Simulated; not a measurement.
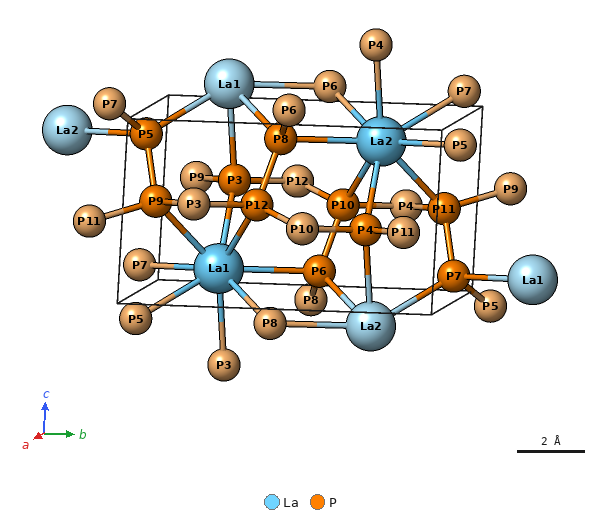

Figure 1. The structure (ball-and-stick view of the cell of the calculation, seen slightly off an axis; neighbours outside the cell are drawn fainter; atoms are numbered from 1 in the order of the input).

**Band-structure calculation, with input and output: LaP₅**

LaP₅ (P2₁/m, 12 atoms in the cell), computed with DFT r2SCAN, scalar-relativistic, plane waves, PAW, no spin polarisation.

The structure derives from an entry of the Crystallography Open Database. Figures and captions count atoms from 1; the log counts them from 0 in places.

## What the program printed
```
La: projections on atomic orbitals take those of the free atom [Kr 4d10] 4f0 5s2 5p6 5d1 6s2, of charge +0.00 (hamiltonian.pseudopotentials.projection_atoms); the dataset's partial waves leave at most 1.9e-5 of an orbital's norm unspanned inside its sphere
scf.n_extra_bands = 33 over 36 filled bands (N_el = 72.0): the run solves 69 bands
Engine: dft, aarch64-unknown-linux-gnu
Pseudopotentials: kind: paw
Pseudopotential: La, paw, valence charge 11, recommended cutoff 500 eV (meta_gga), La.paw
Pseudopotential: P, paw, valence charge 5, recommended cutoff 500 eV (meta_gga), P.paw
Functional definition: r2SCAN
  parameter k0 = 0.174
  parameter k1 = 0.065
  parameter a1 = 4.9479
  exchange = r2scan_x(k0 = k0, k1 = k1, a1 = a1)
  correlation = r2scan_c
Crystal: 12 atoms, lattice volume = 265.372 Å³
Basis set: ecut = 500 eV, 6715 PW (Γ), exchange–correlation on 160×288×180 points (64 copies of the dense FFT grid, shifted against one another)
Bands: 69, of which v1, the nominal top of the filled ones, is band 36 counted from 1 (35 counted from 0)
Symmetry: 4 space group operations
Space group: P21/m (ITA 11), of the structure as read, at distance tolerance 6.4e-5 Å
k-points: 60 of 144
Non-local potential: La, projectors of the file, l = 0: 3, l = 1: 2, l = 2: 2, l = 3: 3
Non-local potential: P, projectors of the file, l = 0: 2, l = 1: 2, l = 2: 2
PAW form: soft (Blöchl's): semilocal exchange-correlation on the pseudo side does not see the compensation charge
PAW frozen core: La, regenerated for the run's functional (the file was generated under x = pbe(κ = 0.804, μ = 0.2195149727645171), c = pbe(β = 0.06672455060314922))
PAW frozen core: P, regenerated for the run's functional (the file was generated under x = pbe(κ = 0.804, μ = 0.2195149727645171), c = pbe(β = 0.06672455060314922))
PAW one-centre angular grid: La, 974 points (default); XC on 160 Gauss nodes
PAW one-centre angular grid: P, 302 points (default); XC on 160 Gauss nodes
Initial density: superposition of atomic densities (neutral atoms: chi_scale 0, normalization atom), corrected by the library's trained network
Initial wavefunctions: pseudopotential atomic-orbital guess
Functional: x = r2scan, c = r2scan; τ floored in thin density (d = 2e-4 eV/Å³)
SCF iter   1: F=—  HF=-20129.140895 eV  |F-HF|=—  |Δ(HF+E_count)|=         —  Δρ=6.92e-3  dr2=1.38e-1  dr2_τ=8.83e-2  ethr=1.77e-3  ⟨swp⟩=7.8  Hψ=23227  notcnv=0  defer=405
preconditioner: auto → Resta (q_TF=auto, 2.195 Å⁻¹)  ε∞=3.8  [insulator: Δε(μ)=0.124 eV  Ē_g=11.227 eV  σ=0.050 eV  W_gap=0.92  n_scr=42 (ndim 8)  ℏωp=18.8 eV  f_vac=0.000  D(μ)=0.07/eV (n_scr^D=0)  ε∞_Penn≈3.8]
SCF iter   2: F=—  HF=-20129.315805 eV  |F-HF|=—  |Δ(HF+E_count)|=   1.75e-1  Δρ=3.57e-3  dr2=2.79e-2  dr2_τ=1.36e-3  ethr=1.92e-4  ⟨swp⟩=3.0  Hψ=7330  notcnv=0  defer=1691
SCF iter   3: F=—  HF=-20129.319356 eV  |F-HF|=—  |Δ(HF+E_count)|=   3.55e-3  Δρ=9.99e-4  dr2=2.61e-3  dr2_τ=1.17e-4  ethr=3.88e-5  ⟨swp⟩=3.2  Hψ=5147  notcnv=0  defer=1691
SCF iter   4: F=—  HF=-20129.319760 eV  |F-HF|=—  |Δ(HF+E_count)|=   4.04e-4  Δρ=3.43e-4  dr2=2.76e-4  dr2_τ=2.59e-5  ethr=3.63e-6  ⟨swp⟩=3.0  Hψ=5149  notcnv=0  defer=1691
SCF iter   5: F=—  HF=-20129.319877 eV  |F-HF|=—  |Δ(HF+E_count)|=   1.17e-4  Δρ=5.66e-5  dr2=8.61e-6  dr2_τ=4.41e-7  ethr=3.83e-7  ⟨swp⟩=2.1  Hψ=4525  notcnv=0  defer=1691
SCF iter   6: F=—  HF=-20129.319924 eV  |F-HF|=—  |Δ(HF+E_count)|=   4.68e-5  Δρ=1.50e-5  dr2=1.38e-6  dr2_τ=3.66e-8  ethr=1.20e-8  ⟨swp⟩=2.0  Hψ=6302  notcnv=0  defer=1691
SCF iter   7: F=-20129.319924 eV  HF=-20129.319924 eV  |F-HF|=1.91e-9  |Δ(HF+E_count)|=   8.27e-8  Δρ=3.18e-6  dr2=3.45e-8  dr2_τ=1.60e-9  ethr=1.39e-10  ⟨swp⟩=18.9  Hψ=43329  notcnv=0
SCF 1 converged in 7 iterations: F = -20129.319924 eV  dr2 = 3.45e-8
  greatest PAW one-centre occupation: 0.966 electrons in one spin orbital (limit 2), on the La atom at site 1 (counted from 0), in its partial waves of l = 0
NSCF: frozen V_eff on 101 k-points
NSCF: frozen V_eff on 164 k-points
SCF converged after 7 iterations
Free energy (F): -20129.319924 eV
Harris-Foulkes:  -20129.319924 eV  (|F-HF|=1.91e-9)
Internal energy: -20129.319773 eV  (E = F + TS)
E sigma→0 (E₀):  -20129.319849 eV
Entropy (-TS):   -0.000150 eV (-0.013 meV/atom)
Fermi energy:    8.299338 eV
--- Per-component energies (eV) ---
  E_band       = -91.892644
  E_kinetic    = 1086.748577
  E_local      = -1371.377826  (includes V_loc(G=0)·N_el)
  E_nonlocal   = 521.233752
  E_hartree    = 402.681809
  E_xc         = -850.512521
  E_vxc        = -974.563456  (∫ρ·V_xc dr)
  E_paw        = -16633.735231  (= ΣΔE_a)
  E_vpaw       = -205.067146  (= ΣTr[D̂ρ^β])
  E_aug_tail   = 0.000005  (compensation charges beyond the density's cutoff)
  E_vtau       = 45.767613  (kinetic-family band-sum trace: ∫τ·v_τ [+ j·A + Jᵃ·Aᵃ] dr)
  E_ewald      = -3283.586943
  E_core_change = -0.771397  (= ΣΔE_core)
  E_smearing   = -0.000150  (= −TS)
  E_closure    = 0.000000  (closes the sum)
  Σ components = -20129.319924   (vs F -20129.319924, Δ=0.00e0)
--- Forces (eV/Å), atoms counted from 1 ---
  atom   1  La     0.00089431     0.00000000    -0.00087719
  atom   2  La    -0.00089431    -0.00000000     0.00087719
  atom   3  P      0.00120135    -0.00000000     0.00102411
  atom   4  P     -0.00120135     0.00000000    -0.00102411
  atom   5  P     -0.00274192    -0.00304036     0.00179207
  atom   6  P      0.00274192    -0.00304036    -0.00179207
  atom   7  P      0.00274192     0.00304036    -0.00179207
  atom   8  P     -0.00274192     0.00304036     0.00179207
  atom   9  P     -0.00342815     0.00057665    -0.00058454
  atom  10  P      0.00342815     0.00057665     0.00058454
  atom  11  P      0.00342815    -0.00057665     0.00058454
  atom  12  P     -0.00342815    -0.00057665    -0.00058454
  max |Σ_I F_I| component: 6.51e-19 eV/Å
--- Stress (GPa, compression-positive) ---
        0.025416       0.000000      -0.000715
        0.000000       0.023957      -0.000000
       -0.000715      -0.000000       0.011055
  P = ⅓ Tr σ = 0.0201 GPa (0.201 kbar)
--- Band table (eV; the first three rows and the last of 60) ---
  k-point 0: bands = ["-25.5826", "-25.5805", "-9.0527", "-9.0001", "-8.9998", "-8.8753", "-8.8659", "-8.8640", "-7.2304", "-6.2391", "-5.3101", "-3.8101", "-3.2519", "-2.7872", "-2.1602", "-0.9158", "0.6412", "1.5580", "2.3026", "2.7559", "2.9802", "2.9845", "2.9958", "3.5557", "4.3028", "4.5818", "4.8060", "4.8843", "4.9950", "5.7482", "5.9589", "6.4385", "6.4563", "6.5943", "7.0606", "7.1395", "8.5555", "9.5795", "9.8159", "9.8658", "9.9307", "10.3059", "10.4300", "10.4593", "10.5507", "10.5966", "10.6740", "10.6866", "10.7305", "10.7382", "10.7573", "10.7805", "10.8033", "10.8397", "10.9657", "11.0883", "11.2838", "11.8031", "11.9890", "12.1554", "12.2068", "12.3205", "12.5249", "12.7062", "12.8447", "13.2052", "13.2886", "13.2905", "13.6683"]
  k-point 1: bands = ["-25.5824", "-25.5803", "-9.0393", "-9.0292", "-9.0158", "-8.8921", "-8.8742", "-8.8656", "-7.1060", "-6.1613", "-5.3265", "-3.9496", "-3.9071", "-2.1391", "-2.0830", "-0.7901", "0.4642", "1.1735", "2.4504", "2.7073", "3.0292", "3.1076", "3.2842", "3.9328", "4.0264", "4.7501", "4.7642", "4.8458", "5.0131", "5.8322", "6.0771", "6.3269", "6.3760", "6.6038", "7.0559", "7.2686", "8.7825", "9.3444", "9.5057", "9.9177", "10.0014", "10.3310", "10.4121", "10.5085", "10.5379", "10.5392", "10.6138", "10.7130", "10.7194", "10.7483", "10.7516", "10.7547", "10.7997", "10.8254", "11.0615", "11.1093", "11.3720", "11.6279", "11.6527", "11.7333", "11.9442", "12.1231", "12.2328", "12.5780", "12.7196", "12.9380", "13.3114", "13.4561", "13.9404"]
  k-point 2: bands = ["-25.5820", "-25.5800", "-9.0887", "-9.0585", "-9.0106", "-8.9073", "-8.8865", "-8.8705", "-6.8164", "-5.9365", "-5.4666", "-4.6428", "-4.1162", "-1.9707", "-1.3832", "-0.4796", "-0.0060", "0.5473", "2.5476", "2.6437", "3.2705", "3.6565", "3.7227", "3.8993", "4.4338", "4.5469", "4.8211", "4.9583", "5.0224", "5.7602", "5.9765", "6.2788", "6.3916", "6.8493", "7.1706", "7.2659", "8.6891", "9.0368", "9.3670", "9.8872", "10.1116", "10.1171", "10.3518", "10.4192", "10.4887", "10.5346", "10.5653", "10.6684", "10.7083", "10.7112", "10.7249", "10.7927", "10.8113", "10.8301", "10.8599", "10.9583", "11.0223", "11.4457", "11.4599", "11.5733", "11.7971", "11.8687", "12.0175", "12.3791", "12.4655", "12.7386", "13.4081", "13.5542", "13.5625"]
  k-point 59: bands = ["-25.5795", "-25.5795", "-9.0367", "-9.0367", "-8.9629", "-8.9629", "-8.8928", "-8.8928", "-6.4028", "-6.4028", "-5.1604", "-5.1604", "-3.2136", "-3.2136", "-0.9894", "-0.9894", "-0.1135", "-0.1135", "2.9891", "2.9891", "3.0242", "3.0242", "3.7335", "3.7335", "4.5640", "4.5640", "5.3983", "5.3983", "5.7290", "5.7290", "6.2161", "6.2161", "6.7266", "6.7266", "7.5848", "7.5848", "10.0248", "10.0248", "10.1937", "10.1937", "10.3608", "10.3608", "10.4745", "10.4745", "10.5619", "10.5619", "10.6252", "10.6252", "10.7217", "10.7217", "10.7943", "10.7943", "11.0455", "11.0455", "11.3628", "11.3628", "11.5897", "11.5897", "11.6929", "11.6929", "11.7328", "11.7328", "12.3161", "12.3161", "12.6110", "12.6110", "12.9409", "12.9409", "13.4711"]
--- Löwdin populations: 12 sites ---
  site symbol       q [e]
     0     La     10.5188
     1     La     10.5188
     2      P      5.1864
     3      P      5.1864
     4      P      5.1466
     5      P      5.1466
     6      P      5.1466
     7      P      5.1466
     8      P      4.8195
     9      P      4.8195
    10      P      4.8195
    11      P      4.8195
  spilling = 0.010071 (of n_electrons = 72.000000)
--- Occupation matrices: 2 shells (Löwdin-built; ε = 2.00e-2, provisional) ---
  La0 f_4F: site group Cs (m)
  La0 f_4F -      Tr n = 0.0976  λ = 0.005 0.006 0.011 0.012 0.016 0.023 0.025  [7× z3 0.14 A'(0.57)]
  La1 f_4F: site group Cs (m)
  La1 f_4F -      Tr n = 0.0976  λ = 0.005 0.006 0.011 0.012 0.016 0.023 0.025  [7× z3 0.14 A'(0.57)]
  Tr n, λ and their labels are of the run-group-symmetrised matrices; stabiliser: 8 of 8 elements of G0×{1,Θ} (closed), max defect 1.1e-16 at τ = 4.2e-3
```

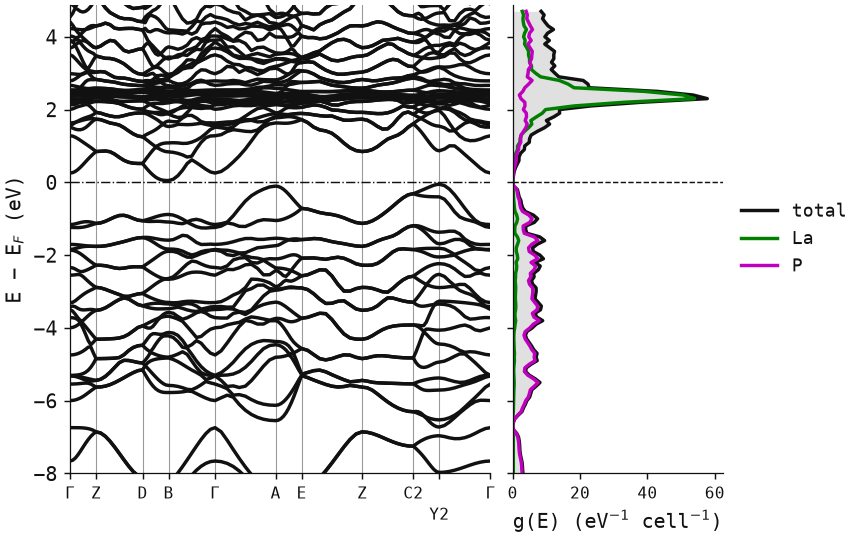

Figure 2. Band structure along Γ–Z–D–B–Γ–A–E–Z–C2–Y2–Γ and density of states (projected on Löwdin-orthogonalised atomic shells), with energies from the Fermi level. There is a gap of 0.10 eV on this path, indirect, from Y2 to B.

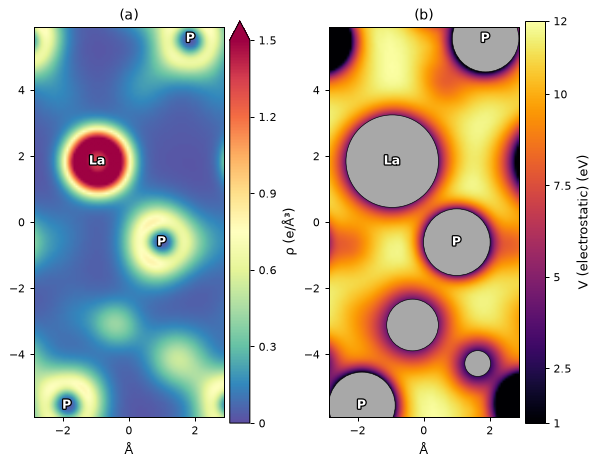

Figure 3. (a) valence electron density; (b) electrostatic potential (local pseudopotential plus Hartree) felt by an electron on the (011̄) plane of the conventional cell. Grey discs, where drawn, cover atomic cores. Atoms in the plane: La and P. La–P (3.14 Å): ρ at the midpoint is about 0.2 e/Å³. Away from the nuclei the density in this plane falls to 0.02 e/Å³ at its lowest. Outside the cores the potential energy rises away from the atoms and is highest about 2.0 Å from the nearest atoms; outside the discs it spans about 11 eV, and its zero is arbitrary. In a PAW calculation such maps are meaningful between the atoms, not at the nuclei.

The run was set up as follows.

## The input
```yaml
crystal:
  lattice:
    - [5.0586991502, 0.0, 0.0972194641]
    - [0.0, 9.6970825383, 0.0]
    - [-1.419644314, 0.0, 5.3824316975]
  atoms:
    - { symbol: La, position: [0.4750548173, 0.25, 0.1374768826] }
    - { symbol: La, position: [0.5249451827, 0.75, 0.8625231174] }
    - { symbol: P, position: [0.2004865544, 0.25, 0.5801807561] }
    - { symbol: P, position: [0.7995134456, 0.75, 0.4198192439] }
    - { symbol: P, position: [0.7983395296, 0.0359287765, 0.8949616918] }
    - { symbol: P, position: [0.2016604704, 0.5359287765, 0.1050383082] }
    - { symbol: P, position: [0.2016604704, 0.9640712235, 0.1050383082] }
    - { symbol: P, position: [0.7983395296, 0.4640712235, 0.8949616918] }
    - { symbol: P, position: [0.8837745671, 0.0890750279, 0.5442592106] }
    - { symbol: P, position: [0.1162254329, 0.5890750279, 0.4557407894] }
    - { symbol: P, position: [0.1162254329, 0.9109249721, 0.4557407894] }
    - { symbol: P, position: [0.8837745671, 0.4109249721, 0.5442592106] }
basis:
  ecutwfc: 500
  ecutrho_ratio: 4
kpoints:
  mp_grid: { grid: [6, 4, 6] }
  band_path:
    path:
      - [0.0, 0.0, 0.0]
      - [0.0, 0.5, 0.0]
      - [0.0, 0.5, 0.5]
      - [0.0, 0.0, 0.5]
      - [0.0, 0.0, 0.0]
      - [-0.5, 0.0, 0.5]
      - [-0.5, 0.5, 0.5]
      - [0.0, 0.5, 0.0]
      - [-0.5, 0.5, 0.0]
      - [-0.5, 0.0, 0.0]
      - [0.0, 0.0, 0.0]
    npoints: 10
hamiltonian:
  xc: r2scan
scf:
  occupations: { method: gaussian, width: 0.05 }
  n_extra_bands: 33
output:
  forces: true
  stress: true
  eigenvalues: true
  populations: true
  hubbard: { sites: [{ species: La, l: f }] }
  dos: { projected: true, de: 0.02, nscf_kmesh: { grid: [9, 6, 9] } }
  bader: false
  write_density: true
  write_potential: true
  elf: true
  volumetric_format: npy
```

Launch command:
```bash
dft run input.yaml --threads 4 --pin off --max-ram 8192MiB --backend cpu --events-out ev --progress --plain --runs-dir out
```

## Summary

```tsv
quantity	value
outcome	converged
space group (tolerance 0.01 Å)	P2₁/m (11)
electrons treated	72
free energy	−20129.3199 eV
Fermi energy	8.299 eV
gap on the k-point mesh	0.10 eV
gap on the band path	0.10 eV
pressure	0.02 GPa
largest force (length of the vector)	0.004 eV/Å
hardware	4 threads of Arm Neoverse V2, 24 GiB of memory available, shared host
wall time	2.6 min (CPU time 10 min)
peak memory	2.8 GiB
```
